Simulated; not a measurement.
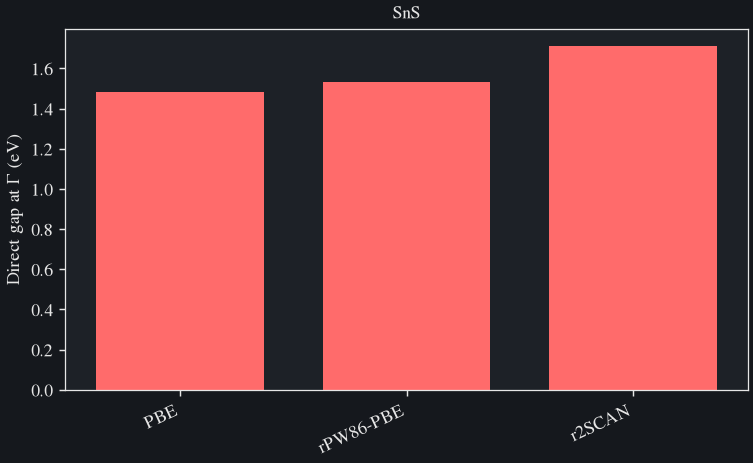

Direct gap at Γ, by several methods on one cell of SnS, space group Pnma (No. 62), 8 atoms in the cell; a = 11.20 Å, b = 3.99 Å, c = 4.33 Å, α = 90.00°, β = 90.00°, γ = 90.00°. All runs are without spin-orbit coupling and carry no moments. The smallest gap is indirect or lies off these points.

| method | program | Γ (eV) |
| --- | --- | --- |
| PBE | unnamed code | 1.48 |
| rPW86-PBE | unnamed code | 1.53 |
| r2SCAN | unnamed code | 1.71 |

One method is left out: HSE06. Predict its row. It was run as: HSE06, built-in PAW, 2×6×4 k mesh, 420 eV cutoff, Fermi-Dirac smearing of 0.05 eV.

Exact exchange opens the gap over the semilocal values shown, the highest of which is 1.71 eV (r2SCAN) at Γ. HSE06 gives 2.06 eV at Γ, which is +0.58 eV from PBE at Γ.

How do the methods rank at Γ?

From low to high: PBE 1.48, rPW86-PBE 1.53, r2SCAN 1.71, HSE06 2.06 eV.

Settings. PBE: built-in PAW, 4×9×9 k mesh, 420 eV cutoff, Fermi-Dirac smearing of 0.05 eV. rPW86-PBE: built-in PAW, 3×7×6 k mesh, 420 eV cutoff, Fermi-Dirac smearing of 0.05 eV. r2SCAN: built-in PAW, 3×7×6 k mesh, 500 eV cutoff, Fermi-Dirac smearing of 0.05 eV.

These are four of the 9 methods that were run on this cell. Spin-orbit coupling is left out, which matters for Sn. LDA, GGA and most meta-GGA functionals understate gaps. rPW86-PBE, r2SCAN and HSE06: the PAW data sets were made with another functional. HSE06: the k mesh is thin for exact exchange. Over all k points computed the smallest gap is 0.77 eV in PBE, 1.05 eV in rPW86-PBE, 0.99 eV in r2SCAN and 1.22 eV in HSE06, and such a mesh can miss a smaller one.

Wall-clock times with 8 atoms in the input: rPW86-PBE single point, 11 s on 2 threads; PBE single point, 24 s on 2 threads; r2SCAN band structure, 43 s on 4 threads; HSE06 band structure, 3.4 min on one NVIDIA H100 GPU, with 2 threads. They ran on 2 to 4 threads of various AMD EPYC, Arm Neoverse and Intel Xeon processors, plus one NVIDIA H100 GPU for one of the runs. Each time covers all that its run computed. The hosts were shared, so the times are rough. The program was a development build.
